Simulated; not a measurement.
# BN (slab): what the fields show

Input

```
crystal:
  lattice:
    - [2.5589373071, 0.0, 0.0]
    - [-1.2794686536, 2.172651681, 0.0]
    - [0.0, 0.0, 26.0]
  atoms:
    - { symbol: B, position: [0.0, 0.0, 0.5] }
    - { symbol: "N", position: [0.6666666667, 0.3333333333, 0.5] }
  periodic: [true, true, false]
basis:
  ecutwfc: 420
kpoints:
  mp_grid: { grid: [12, 12, 1] }
  band_path:
    path:
      - [0, 0, 0]
      - [0.5, 0, 0]
      - [0.3333333333333, 0.3333333333333, 0]
      - [0, 0, 0]
    npoints: 8
hamiltonian:
  xc: pbe
  dispersion: d3bj
scf:
  occupations: { method: gaussian, width: 0.02 }
output:
  forces: true
  stress: true
  eigenvalues: true
  write_density: true
  write_potential: true
  elf: true
  volumetric_format: npy
relax:
  adjacent_minimum: "off"
  f_tol: 0.01
  max_steps: 40
```

Launched as:

```sh
dft run input.yaml --threads 1 --pin off --max-ram 3072MiB --backend cpu --events-out ev --progress --plain --runs-dir out
```

The fields are those of the run's last geometry, not of the input's.

Changed on purpose from its base cell (strain along x +0.020, atoms relaxed).

The calculation used DFT PBE+D3(BJ), scalar-relativistic, plane waves, PAW.

The density is the valence pseudo-density of a PAW calculation; it isn't the true density close to the nuclei.

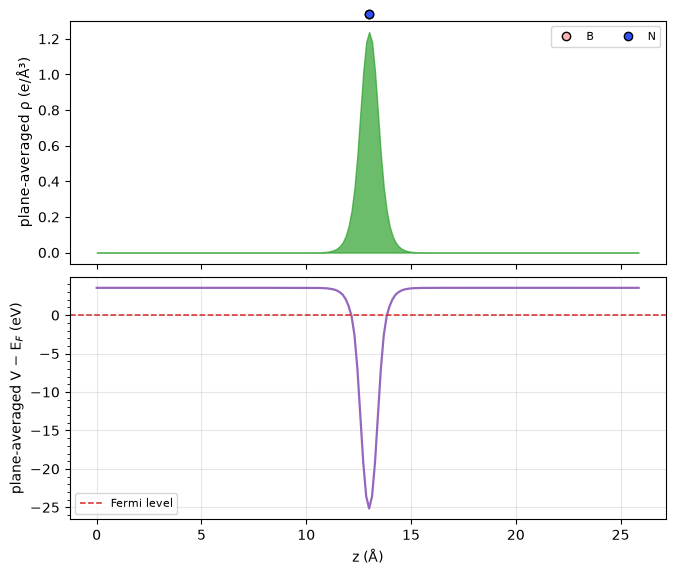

Figure 1. Plane average of the electrostatic potential (local pseudopotential plus Hartree) felt by an electron and of the valence electron density across the slab. Circles mark the heights of the atoms.

How far above the Fermi level of the calculation is the vacuum level?

Answer. 3.6 eV. The slab has a gap, so where the Fermi level lies in it, or at its edge, is a convention, and this isn't a work function in the metallic sense.

What are the slab's thickness and the vacuum gap?

Answer. The outermost nuclei are 0.0 Å apart, in 1 atomic plane; the rest of the cell's height, 26.0 Å, is vacuum.

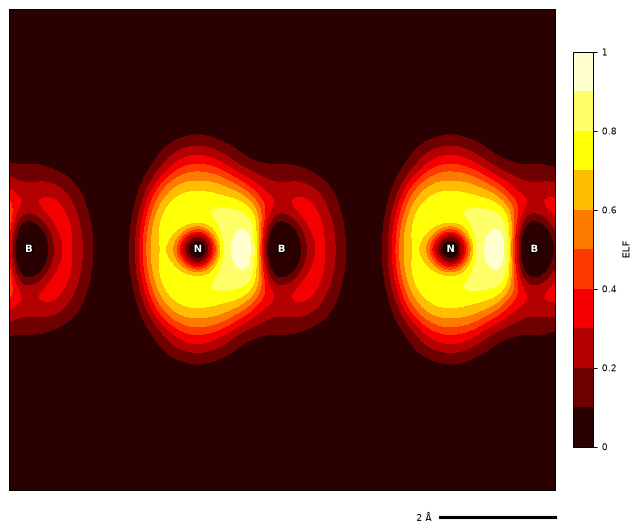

Figure 2. ELF on the (110) plane of the calculation cell, a cut from vacuum to vacuum.

What does the map show?

Answer. Atoms in the plane: B and N.
B–N (1.47 Å): the ELF peaks at about 0.95 between the atoms: a polar covalent bond.

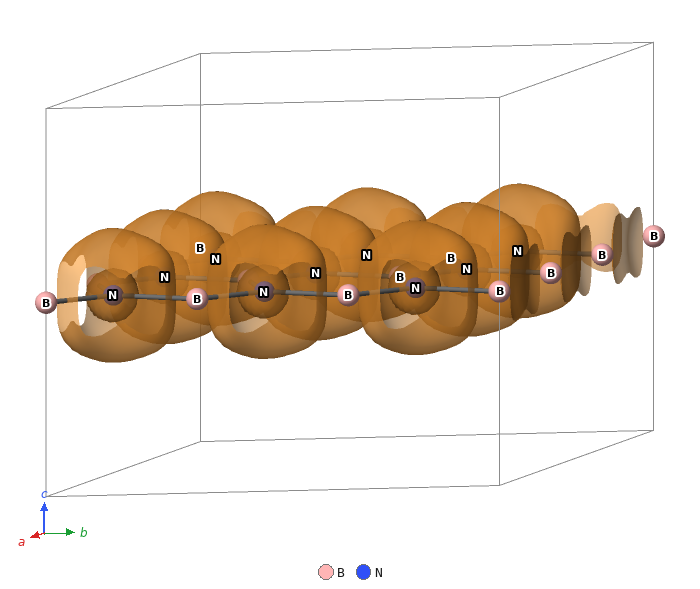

Figure 3. Isosurface of the electron localisation function at 0.65 (orange), seen slightly off an axis. Only the valence region is drawn (cores and ρ < 0.01 e/Å³ removed). Sticks mark near contacts.

Identify the bonds, lone pairs and shells in this picture.

Answer. The ELF exceeds this value in one region on N in which the atom's valence shell and bonds are merged, counted in one cell of 2 atoms. Counts are for one cell; the picture repeats the cell along the surface. Along the contacts the grid gives the following. B–N (1.45 Å): the ELF peaks at about 0.95 between the atoms: a shared but strongly polarised pair.

The PBE+D3(BJ) relaxation behind this (2 atoms in its input) needed 24 s on one thread (processor not recorded). The program was a development build.
